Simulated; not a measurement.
Geometry relaxation of Ti

System: Ti (R-3m, 1 atom in the cell).
Method: DFT PBE, scalar-relativistic, plane waves, PAW, no spin polarisation.

The structure derives from an entry of the Crystallography Open Database. It belongs to a series of runs on one base structure; here: film's bulk on the substrate's plane, third vector and atoms relaxed. Figures and captions count atoms from 1; the log counts them from 0 in places.

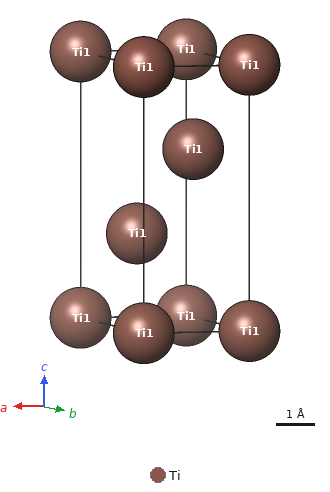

*The input geometry (spheres-only view of the cell 3 times as large as that of the calculation, set on its symmetry axes, seen at an oblique angle; atoms are numbered from 1 in the order of the input).*

**Key numbers**

| quantity | value |
| --- | --- |
| outcome | converged |
| space group (tolerance 0.01 Å) | R-3m (166) |
| electrons treated | 12 |
| free energy | −2499.6064 eV |
| Fermi energy | 13.605 eV |
| gap on the k-point mesh | none (metallic) |
| pressure | 2.49 GPa |
| final volume | 17.00 Å³ |
| largest force (length of the vector) at the end | under 0.001 eV/Å |
| final cell | a = 2.857 Å, b = 2.857 Å, c = 2.917 Å, α = 90.00°, β = 60.67°, γ = 120.00° |
| hardware | 1 thread of Intel Xeon (Sapphire Rapids), 192 GiB of memory available, shared host |
| wall time | 18 s |
| peak memory | 0.48 GiB |

The program warns: the k-point mesh lowers the symmetry that the run can use.

**The input**
```yaml
crystal:
  lattice:
    - [2.857151384, 0.0, 0.0]
    - [-1.428575692, 2.474365681, 0.0]
    - [1.428575692, 0.8247885603, 2.4245237873]
  atoms:
    - { symbol: Ti, position: [0.0, 0.0, 0.0] }
basis:
  ecutwfc: 420
kpoints:
  mp_grid: { grid: [12, 12, 14] }
hamiltonian:
  xc: pbe
scf:
  occupations: { method: gaussian, width: 0.1 }
output:
  forces: true
  stress: true
  eigenvalues: true
relax:
  adjacent_minimum: "off"
  f_tol: 0.01
  max_steps: 50
  cell: { fix: [a, b, gamma], stress_tol: 0.1 }
```

Launch command:
```bash
dft run input.yaml --threads 1 --pin off --max-ram 2560MiB --backend cpu --events-out ev --progress --plain --runs-dir out
```

**Output**
```
Warning: crystal.symmetry: narrowed to the stabiliser of the k-point mesh — unitary ops 12 → 4; excluded 8 operations that carry a point of the 12×12×14 mesh (shift [0, 0, 0]) off the mesh (the run samples exactly the mesh kpoints.mp_grid names, as under crystal.symmetry.detect: false, and its converged state has the mesh's symmetry, not the crystal's; ε∞, the Born charges and the force constants of a linear response (`dielectric:` by the response, `phonons.method: dfpt`) are averaged over those of the crystal's operations that the state keeps within a tolerance, where `mesh_tensors`, `unaveraged_element` or `gamma_mean_max_change_ev_ang2` stands beside them; a row that `dielectric.field_direction` solves alone is averaged likewise, with nothing beside; a Γ-centred mesh of equal divisions is mapped onto itself by every operation and keeps the whole group, as does a half-shifted one under kpoints.further_shifts: images)
Engine: dft, x86_64-unknown-linux-gnu
Pseudopotentials: kind: paw
Pseudopotential: Ti, paw, valence charge 12, recommended cutoff 420 eV (normal), Ti.paw
Functional definition: PBE
  parameter kappa = 0.804
  parameter beta = 0.06672455060314922
  exchange = pbe_x(kappa = kappa, mu = beta*pi^2/3)
  correlation = pbe_c(beta = beta)
Crystal: 1 atoms, lattice volume = 17.141 Å³
Basis set: ecut = 420 eV, 333 PW (Γ), exchange–correlation on 40×40×40 points (8 copies of the dense FFT grid, shifted against one another)
Bands: 10, of which v1, the nominal top of the filled ones, is band 6 counted from 1 (5 counted from 0)
Symmetry: 4 space group operations
k-points: 554 of 2016
Non-local potential: Ti, projectors of the file, l = 0: 3, l = 1: 2, l = 2: 3, l = 3: 1
PAW form: soft (Blöchl's): semilocal exchange-correlation on the pseudo side does not see the compensation charge
PAW one-centre angular grid: Ti, 590 points (default); XC on 64 Gauss nodes
Initial density: superposition of atomic densities (neutral atoms: chi_scale 0, normalization atom), corrected by the library's trained network
Initial wavefunctions: pseudopotential atomic-orbital guess
Functional: x = pbe(κ = 0.804, μ = 0.2195149727645171), c = pbe(β = 0.06672455060314922)
SCF iter   1: F=—  HF=-2499.605631 eV  |F-HF|=—  |Δ(HF+E_count)|=         —  Δρ=2.49e-3  dr2=3.52e-4  ethr=1.77e-3  ⟨swp⟩=4.3  Hψ=29064  notcnv=0
preconditioner: auto → none  [metal: Δε(μ)=0.003 eV  Ē_g=4.181 eV  σ=0.100 eV  W_gap=0.02  n_scr=0 (ndim 8)  ℏωp=17.9 eV  f_vac=0.000  D(μ)=1.65/eV (n_scr^D=14)]
SCF iter   2: F=—  HF=-2499.605635 eV  |F-HF|=—  |Δ(HF+E_count)|=   4.32e-6  Δρ=1.22e-3  dr2=6.24e-5  ethr=2.93e-6  ⟨swp⟩=1.8  Hψ=11181  notcnv=0
SCF iter   3: F=—  HF=-2499.605741 eV  |F-HF|=—  |Δ(HF+E_count)|=   1.06e-4  Δρ=3.27e-4  dr2=1.15e-5  ethr=5.20e-7  ⟨swp⟩=2.4  Hψ=7524  notcnv=0
SCF iter   4: F=—  HF=-2499.605742 eV  |F-HF|=—  |Δ(HF+E_count)|=   1.02e-6  Δρ=5.06e-5  dr2=3.77e-7  ethr=9.56e-8  ⟨swp⟩=2.2  Hψ=8128  notcnv=0
iter 5 did not close the SCF: its close was put off for the readings that it lacked (scf_convergence_deferred on its scf_iter line)
SCF iter   5: F=-2499.605742 eV  HF=-2499.605742 eV  |F-HF|=1.00e-8  |Δ(HF+E_count)|=   5.42e-8  Δρ=9.68e-6  dr2=1.35e-8  ethr=3.15e-9  ⟨swp⟩=2.9  Hψ=9000  notcnv=0
SCF iter   6: F=-2499.605742 eV  HF=-2499.605742 eV  |F-HF|=1.53e-9  |Δ(HF+E_count)|=   2.27e-9  Δρ=3.47e-6  dr2=2.05e-9  ethr=1.12e-10  ⟨swp⟩=2.0  Hψ=16966  notcnv=0
SCF 1 converged in 6 iterations: F = -2499.605742 eV  dr2 = 2.05e-9
  greatest PAW one-centre occupation: 0.999 electrons in one spin orbital (limit 2), on the Ti atom at site 0 (counted from 0), in its partial waves of l = 0
relax step   1: F+E_penalty+E_count = -2499.60574170 eV  Δ(F+E_penalty+E_count) = +0.000e0 eV  max|allowed force component| = 0.000e0 eV/Å  Δτ_max = 0.0000 Å  P = +1.603 GPa  Ω = 17.141 Å³  fix = [a, b, gamma]  reactions: a +3.764, b +2.466 GPa; gamma -0.749 GPa/rad  (6 SCF iters, dr2 threshold 1.00e-7 eV, accepted)
Crystal: 1 atoms, lattice volume = 16.954 Å³
Initial density: handed on by an earlier stage of this run
Initial wavefunctions: those handed on with the density
iter 1 solved again at ethr=6.68e-7 eV; its pass at ethr=3.10e-3 eV (dr2=8.01e-5 eV) is discarded
SCF iter   1: F=—  HF=-2499.606320 eV  |F-HF|=—  |Δ(HF+E_count)|=         —  Δρ=8.35e-4  dr2=1.03e-4  ethr=6.68e-7  ⟨swp⟩=2.0  Hψ=38360  notcnv=0
preconditioner: auto → none  [metal: Δε(μ)=0.009 eV  Ē_g=4.225 eV  σ=0.100 eV  W_gap=0.05  n_scr=0 (ndim 8)  ℏωp=18.0 eV  f_vac=0.000  D(μ)=1.64/eV (n_scr^D=14)]
SCF iter   2: F=—  HF=-2499.606294 eV  |F-HF|=—  |Δ(HF+E_count)|=   2.54e-5  Δρ=2.93e-4  dr2=7.56e-6  ethr=6.68e-7  ⟨swp⟩=2.2  Hψ=7333  notcnv=0
SCF iter   3: F=—  HF=-2499.606297 eV  |F-HF|=—  |Δ(HF+E_count)|=   3.39e-6  Δρ=1.04e-4  dr2=8.51e-7  ethr=6.30e-8  ⟨swp⟩=2.9  Hψ=9013  notcnv=0
SCF iter   4: F=-2499.606298 eV  HF=-2499.606298 eV  |F-HF|=6.80e-8  |Δ(HF+E_count)|=   3.13e-7  Δρ=3.93e-5  dr2=8.98e-8  ethr=8.33e-10  ⟨swp⟩=5.2  Hψ=25928  notcnv=0
SCF 2 converged in 4 iterations: F = -2499.606298 eV  dr2 = 8.98e-8
relax step   2: F+E_penalty+E_count = -2499.60629788 eV  Δ(F+E_penalty+E_count) = -5.562e-4 eV  max|allowed force component| = 0.000e0 eV/Å  Δτ_max = 0.0000 Å  P = +2.822 GPa  Ω = 16.954 Å³  energy of the carried Pulay correction = +1.764e-5 eV  fix = [a, b, gamma]  reactions: a +4.790, b +3.151 GPa; gamma -0.946 GPa/rad  (4 SCF iters, dr2 threshold 1.00e-7 eV, accepted)
Crystal: 1 atoms, lattice volume = 17.005 Å³
iter 1 solved again at ethr=3.84e-8 eV; its pass at ethr=3.10e-3 eV (dr2=4.61e-6 eV) is discarded
SCF iter   1: F=—  HF=-2499.606372 eV  |F-HF|=—  |Δ(HF+E_count)|=         —  Δρ=2.22e-4  dr2=7.89e-6  ethr=3.84e-8  ⟨swp⟩=2.0  Hψ=37145  notcnv=0
preconditioner: auto → none  [metal: Δε(μ)=0.005 eV  Ē_g=4.209 eV  σ=0.100 eV  W_gap=0.03  n_scr=0 (ndim 8)  ℏωp=18.0 eV  f_vac=0.000  D(μ)=1.64/eV (n_scr^D=14)]
SCF iter   2: F=—  HF=-2499.606372 eV  |F-HF|=—  |Δ(HF+E_count)|=   4.39e-8  Δρ=6.86e-5  dr2=5.00e-7  ethr=3.84e-8  ⟨swp⟩=3.0  Hψ=9064  notcnv=0
SCF iter   3: F=-2499.606372 eV  HF=-2499.606372 eV  |F-HF|=5.16e-9  |Δ(HF+E_count)|=   6.01e-8  Δρ=2.31e-5  dr2=4.87e-8  ethr=8.33e-10  ⟨swp⟩=5.1  Hψ=24930  notcnv=0
SCF 3 converged in 3 iterations: F = -2499.606372 eV  dr2 = 4.87e-8
relax step   3: F+E_penalty+E_count = -2499.60637178 eV  Δ(F+E_penalty+E_count) = -7.390e-5 eV  max|allowed force component| = 0.000e0 eV/Å  Δτ_max = 0.0000 Å  P = +2.485 GPa  Ω = 17.005 Å³  energy of the carried Pulay correction = +1.286e-5 eV  fix = [a, b, gamma]  reactions: a +4.511, b +2.965 GPa; gamma -0.893 GPa/rad  (3 SCF iters, dr2 threshold 1.00e-7 eV, accepted)
Initial wavefunctions: pseudopotential atomic-orbital guess (no wavefunctions were taken with the density)
iter 1 solved again at ethr=3.26e-8 eV; its pass at ethr=3.10e-3 eV (dr2=3.92e-6 eV) is discarded
SCF iter   1: F=—  HF=-2499.606355 eV  |F-HF|=—  |Δ(HF+E_count)|=         —  Δρ=2.27e-5  dr2=4.97e-8  ethr=3.26e-8  ⟨swp⟩=2.0  Hψ=41493  notcnv=0
preconditioner: auto → none  [metal: Δε(μ)=0.006 eV  Ē_g=4.210 eV  σ=0.100 eV  W_gap=0.03  n_scr=0 (ndim 8)  ℏωp=18.0 eV  f_vac=0.000  D(μ)=1.64/eV (n_scr^D=14)]
SCF iter   2: F=—  HF=-2499.606358 eV  |F-HF|=—  |Δ(HF+E_count)|=   3.73e-6  Δρ=1.23e-5  dr2=1.04e-8  ethr=4.14e-10  ⟨swp⟩=2.3  Hψ=8369  notcnv=0
SCF iter   3: F=—  HF=-2499.606358 eV  |F-HF|=—  |Δ(HF+E_count)|=   5.02e-9  Δρ=4.82e-6  dr2=1.14e-9  ethr=8.67e-11  ⟨swp⟩=2.9  Hψ=8909  notcnv=0
SCF iter   4: F=-2499.606358 eV  HF=-2499.606358 eV  |F-HF|=6.82e-12  |Δ(HF+E_count)|=   1.88e-9  Δρ=4.29e-7  dr2=1.35e-11  ethr=1.00e-12  ⟨swp⟩=2.6  Hψ=20758  notcnv=0
SCF 4 converged in 4 iterations: F = -2499.606358 eV  dr2 = 1.35e-11
relax step   4: F+E_penalty+E_count = -2499.60635837 eV  Δ(F+E_penalty+E_count) = +1.341e-5 eV  max|allowed force component| = 0.000e0 eV/Å  Δτ_max = 0.0000 Å  P = +2.488 GPa  Ω = 17.005 Å³  fix = [a, b, gamma]  reactions: a +4.514, b +2.966 GPa; gamma -0.893 GPa/rad  stress off target by 1.74e-2 GPa on what of the cell is left free  SCF on the basis re-selected at this cell (its energy is not comparable with the rows above)  (4 SCF iters)
```

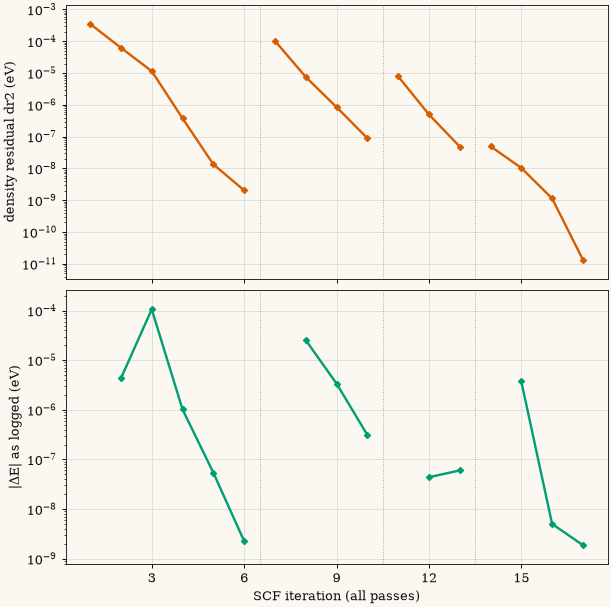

*Convergence of the self-consistent field: density residual dr2 and size of the energy change against the SCF iteration. The dotted lines part the SCF passes of the relaxation: geometry steps, rejected trials and re-solves on a re-selected basis.*

The passes take 6, 4, 3 and 4 iterations.

```
basis re-selected at this cell: Δ(F+E_penalty+E_count) = +1.341e-5 eV, ΔP = +0.002 GPa vs the last step (what re-selecting the basis moved, of the pressure what is left beyond the Pulay correction that the steps carried, after the strain that the cell walked since its last selection, with what the two solves' SCF thresholds leave and, on support functions, any second-order correction that the steps lacked; it is no measure of the basis error at this ecutwfc). This SCF's stress stands 1.74e-2 GPa from its target on what of the cell is left free (relax.cell.stress_tol is 1.00e-1 GPa) and its largest allowed force component is 0.00e0 eV/Å (relax.f_tol is 1.00e-2 eV/Å): within both
SCF converged after 4 iterations
Free energy (F): -2499.606358 eV
Harris-Foulkes:  -2499.606358 eV  (|F-HF|=6.82e-12)
Internal energy: -2499.598140 eV  (E = F + TS)
E sigma→0 (E₀):  -2499.602249 eV
Entropy (-TS):   -0.008218 eV (-8.218 meV/atom)
Fermi energy:    13.605388 eV
--- Per-component energies (eV) ---
  E_band       = -152.854829
  E_kinetic    = 273.091615
  E_local      = -801.532872  (includes V_loc(G=0)·N_el)
  E_nonlocal   = 8.198972
  E_hartree    = 330.327475
  E_xc         = -97.631787
  E_vxc        = -122.162804  (∫ρ·V_xc dr)
  E_paw        = -1047.719823  (= ΣΔE_a)
  E_vpaw       = -171.104893  (= ΣTr[D̂ρ^β])
  E_aug_tail   = 0.000113  (compensation charges beyond the density's cutoff)
  E_ewald      = -1164.331832
  E_smearing   = -0.008218  (= −TS)
  E_closure    = 0.000000  (closes the sum)
  Σ components = -2499.606358   (vs F -2499.606358, Δ=0.00e0)
--- Forces (eV/Å), atoms counted from 1 ---
  atom   1  Ti     0.00000000     0.00000000     0.00000000
  max |Σ_I F_I| component: 2.47e-32 eV/Å
--- Stress (GPa, compression-positive) ---
        3.756120       0.027872       0.000496
        0.027872       3.723937       0.000287
        0.000496       0.000287      -0.017425
  P = ⅓ Tr σ = 2.4875 GPa (24.875 kbar)
--- Band table (eV; the first three rows and the last of 554) ---
  k-point 0: bands = ["-43.0277", "-18.9055", "-18.8622", "-18.8621", "7.4848", "14.2792", "14.5895", "14.5902", "16.1866", "16.1879"]
  k-point 1: bands = ["-43.0218", "-18.9400", "-18.8660", "-18.8660", "7.6455", "14.1873", "14.6362", "14.6370", "16.1618", "16.1630"]
  k-point 2: bands = ["-43.0055", "-19.0358", "-18.8769", "-18.8768", "8.1091", "13.9504", "14.7374", "14.7381", "16.1332", "16.1342"]
  k-point 553: bands = ["-42.8872", "-19.6060", "-18.9860", "-18.9696", "10.9855", "14.1830", "14.3721", "14.5252", "17.1971", "17.3855"]
--- Relaxed structure (3 steps of the walk, 3 accepted, 1 SCFs on fresh bases) ---
  F+E_penalty+E_count = -2499.60635837 eV   max|allowed force component| = 0.000e0 eV/Å   (the final SCF, on the basis selected at the relaxed cell)
  cell:  # Å, volume = 17.0046 Å³
    - [2.857151381170573, -1.6329485461369274e-9, 0.00012713001037820658]
    - [-1.4285756919994608, 2.474365681000934, 1.700930142943318e-11]
    - [1.4286835701989224, 0.8248508438246085, 2.4053871854010054]
  atoms:
    - { symbol: Ti, position: [0.0, 0.0, 0.0] }
```

**Trajectory as extended XYZ (Å, eV, eV/Å), 4 frames, from step=1 to step=4**
```
1
Lattice="2.8572 0.0000 0.0000 -1.4286 2.4744 0.0000 1.4286 0.8248 2.4245" Properties=species:S:1:pos:R:3:forces:R:3 step=1 energy=-2499.60574 pressure_GPa=1.60
Ti    0.0000    0.0000    0.0000    0.0000   0.0000   0.0000
1
Lattice="2.8572 0.0000 0.0002 -1.4286 2.4744 0.0000 1.4287 0.8249 2.3983" Properties=species:S:1:pos:R:3:forces:R:3 step=2 energy=-2499.60630 pressure_GPa=2.82
Ti    0.0000    0.0000    0.0000    0.0000   0.0000   0.0000
1
Lattice="2.8572 0.0000 0.0001 -1.4286 2.4744 0.0000 1.4287 0.8249 2.4054" Properties=species:S:1:pos:R:3:forces:R:3 step=3 energy=-2499.60637 pressure_GPa=2.49
Ti    0.0000    0.0000    0.0000    0.0000   0.0000   0.0000
1
Lattice="2.8572 0.0000 0.0001 -1.4286 2.4744 0.0000 1.4287 0.8249 2.4054" Properties=species:S:1:pos:R:3:forces:R:3 step=4 energy=-2499.60636 pressure_GPa=2.49
Ti    0.0000    0.0000    0.0000    0.0000   0.0000   0.0000
```

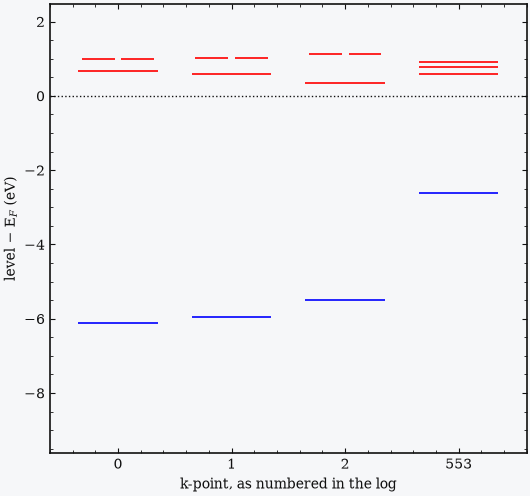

*Kohn–Sham levels near the Fermi level (dotted) at the few k-points that the log prints; levels within 0.02 eV of each other stand side by side.*

The system is metallic on the full mesh.
